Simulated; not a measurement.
Si: several calculations on one system

## 1. Vibrations

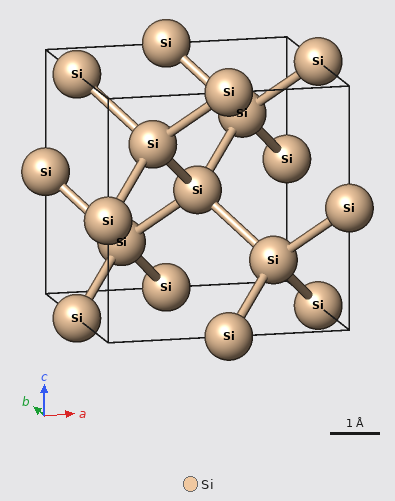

Phonons of crystalline Si relaxed at 15 GPa, space group Fd-3m (No. 227), at the zone centre. A ball-and-stick model of the conventional cell (4 times the calculation's cell), seen slightly off an axis. Lengths and directions refer to the drawn axes.

All numbers below come from DFT LDA, scalar-relativistic, plane waves, PAW.

Input
```yaml
crystal:
  lattice:
    - [0.0, 2.594346438, 2.594346438]
    - [2.594346438, 0.0, 2.594346438]
    - [2.594346438, 2.594346438, 0.0]
  atoms:
    - { symbol: Si, position: [0.5, 0.5, 0.5] }
    - { symbol: Si, position: [0.75, 0.75, 0.75] }
basis:
  ecutwfc: 420
kpoints:
  mp_grid: { grid: [12, 12, 12] }
hamiltonian:
  xc: lda
scf:
  occupations: { method: gaussian, width: 0.01 }
output:
  eigenvalues: true
phonons:
  method: dfpt
  eigenvectors: true
```

Command:
```bash
dft run input.yaml --threads 1 --pin off --max-ram 3072MiB --backend cpu --events-out ev --progress --plain --runs-dir out
```

Frequencies are those without the non-analytic (LO–TO) term.

### List the optical modes.

The calculation's cell holds 2 atoms, so there are 3 optical modes, in 1 level. The optical modes span T₂g. No level is unstable.

| level | symmetry | frequency (cm⁻¹) | activity |
| --- | --- | --- | --- |
| 1 | T₂g | 579 | Raman-active |

The displacement patterns (one member of each degenerate set):

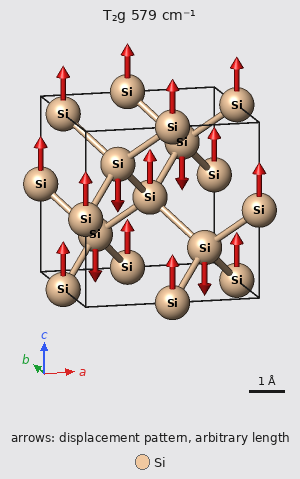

## 2. Vibrations

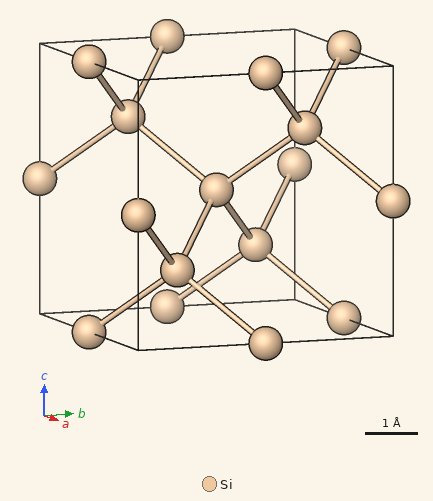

Phonons of a crystal of Si relaxed at 8 GPa, space group Fd-3m (No. 227), at the zone centre. Style: ball-and-stick. Shown: the conventional cell (4 times the calculation's cell), slightly off an axis. Lengths and directions refer to the drawn axes.

Method: DFT LDA, scalar-relativistic, plane waves, PAW.

Input
```yaml
crystal:
  lattice:
    - [0.0, 2.6376288514, 2.6376288514]
    - [2.6376288514, 0.0, 2.6376288514]
    - [2.6376288514, 2.6376288514, 0.0]
  atoms:
    - { symbol: Si, position: [0.5, 0.5, 0.5] }
    - { symbol: Si, position: [0.75, 0.75, 0.75] }
basis:
  ecutwfc: 420
kpoints:
  mp_grid: { grid: [12, 12, 12] }
hamiltonian:
  xc: lda
scf:
  occupations: { method: fixed }
output:
  eigenvalues: true
phonons:
  method: dfpt
  dielectric: true
  rigid_motions: translations
  eigenvectors: true
```

Launched with:
```bash
dft run input.yaml --threads 1 --pin off --max-ram 3072MiB --backend cpu --events-out ev --progress --plain --runs-dir out
```

Frequencies are those without the non-analytic (LO–TO) term.

> List the optical modes.

The calculation's cell holds 2 atoms, so there are 3 optical modes, in 1 level. The optical modes span T₂g. No level is unstable.

| level | symmetry | frequency (cm⁻¹) | activity |
| --- | --- | --- | --- |
| 1 | T₂g | 551 | Raman-active |

The modes drawn as arrows (one member of each degenerate set):

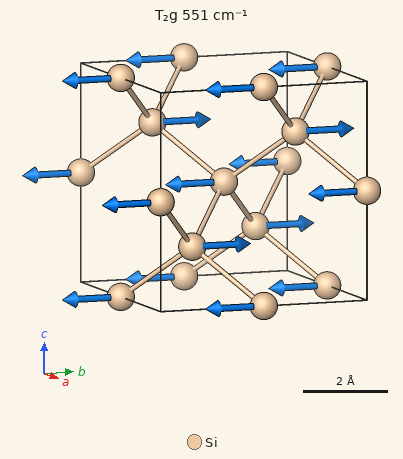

## 3. One mode

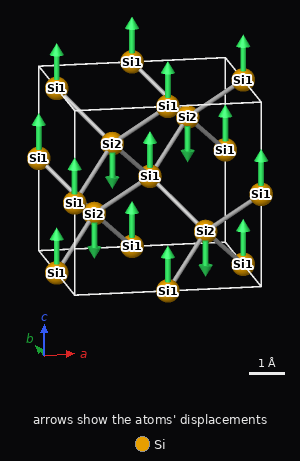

One vibrational mode of a crystal of Si at 1.02 times its rest volume at the zone centre. The green arrows give the relative displacements of the atoms. A ball-and-stick model of the conventional cell (4 times the calculation's cell), seen slightly off an axis. Lengths and directions refer to the drawn axes.

The calculation used DFT LDA, scalar-relativistic, plane waves, PAW.

The input:
```yaml
crystal:
  lattice:
    - [0.0, 2.7188613535, 2.7188613535]
    - [2.7188613535, 0.0, 2.7188613535]
    - [2.7188613535, 2.7188613535, 0.0]
  atoms:
    - { symbol: Si, position: [0.5, 0.5, 0.5] }
    - { symbol: Si, position: [0.75, 0.75, 0.75] }
basis:
  ecutwfc: 420
kpoints:
  mp_grid: { grid: [12, 12, 12] }
hamiltonian:
  xc: lda
scf:
  occupations: { method: fixed }
output:
  eigenvalues: true
phonons:
  method: dfpt
  dielectric: true
  rigid_motions: translations
  eigenvectors: true
```

Command:
```bash
dft run input.yaml --threads 1 --pin off --max-ram 3072MiB --backend cpu --events-out ev --progress --plain --runs-dir out
```

Frequencies are those without the non-analytic (LO–TO) term.

Q: What mode is this, and where does it lie in the spectrum?

A: This is the T₂g mode (triply degenerate; one member of the set is drawn) at 503 cm⁻¹, the only optical level, Raman-active by symmetry. All motion is along c; atoms of one kind move against one another, with no net shift of their sublattice.

## 4. Softest mode

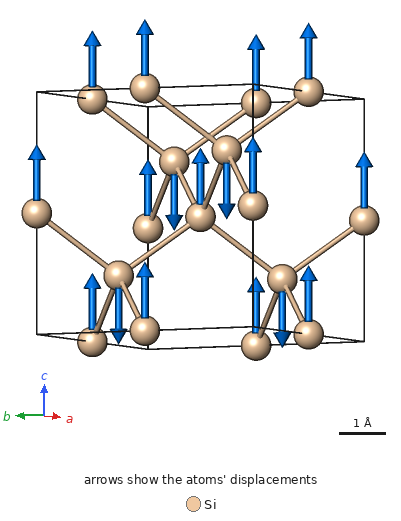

The lowest optical mode of a crystal of Si relaxed at 3 GPa, space group Fd-3m (No. 227), at the zone centre. Displacements are drawn as blue arrows; their common scale and sign are arbitrary. A ball-and-stick model of the conventional cell (4 times the calculation's cell), seen from a free direction. Lengths and directions refer to the drawn axes.

Method: DFT LDA, scalar-relativistic, plane waves, PAW. (plane-wave cutoff 420 eV; k-point mesh 12 × 12 × 12; occupations fixed; target pressure 3 GPa; no spin polarisation)

Frequencies are those without the non-analytic (LO–TO) term.

Q: Is this crystal at a minimum with respect to the drawn distortion?

A: Yes: this softest mode has a real frequency, and so have all others here. That speaks for this wave vector alone: the rest of the zone isn't judged here. This is the T₂g mode (triply degenerate; one member of the set is drawn) at 528 cm⁻¹, the only optical level, Raman-active by symmetry. All motion is along c; atoms of one kind move against one another, with no net shift of their sublattice.

## 5. Softest mode

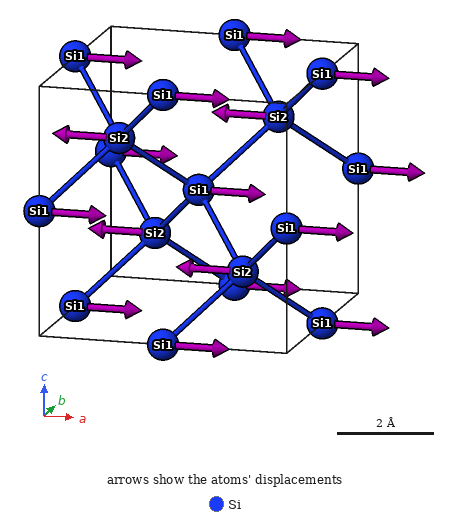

The lowest optical mode of solid Si at 0.98 times its rest volume, space group Fd-3m (No. 227), at the zone centre. Displacements are drawn as purple arrows; their common scale and sign are arbitrary. A ball-and-stick model of the conventional cell (4 times the calculation's cell), seen slightly off an axis. Lengths and directions refer to the drawn axes.

Theory: DFT LDA, scalar-relativistic, plane waves, PAW.

The input:
```yaml
crystal:
  lattice:
    - [0.0, 2.6828457042, 2.6828457042]
    - [2.6828457042, 0.0, 2.6828457042]
    - [2.6828457042, 2.6828457042, 0.0]
  atoms:
    - { symbol: Si, position: [0.5, 0.5, 0.5] }
    - { symbol: Si, position: [0.75, 0.75, 0.75] }
basis:
  ecutwfc: 420
kpoints:
  mp_grid: { grid: [12, 12, 12] }
hamiltonian:
  xc: lda
scf:
  occupations: { method: fixed }
output:
  eigenvalues: true
phonons:
  method: dfpt
  dielectric: true
  rigid_motions: translations
  eigenvectors: true
```

Launched with:
```bash
dft run input.yaml --threads 1 --pin off --max-ram 3072MiB --backend cpu --events-out ev --progress --plain --runs-dir out
```

Frequencies are those without the non-analytic (LO–TO) term.

Is this crystal at a minimum with respect to the drawn distortion?

Answer. Yes: this softest mode has a real frequency, and so have all others here. That speaks for this wave vector alone: the rest of the zone isn't judged here. This is the T₂g mode (triply degenerate; one member of the set is drawn) at 523 cm⁻¹, the only optical level, Raman-active by symmetry. All motion is along a; atoms of one kind move against one another, with no net shift of their sublattice.

Run times: 5 timed runs behind this (LDA phonon) took 12 to 43 s of wall time each (median 41 s), on one thread of Intel Xeon Platinum 8375C (Ice Lake). The hosts were shared with other jobs. The program was a development build.
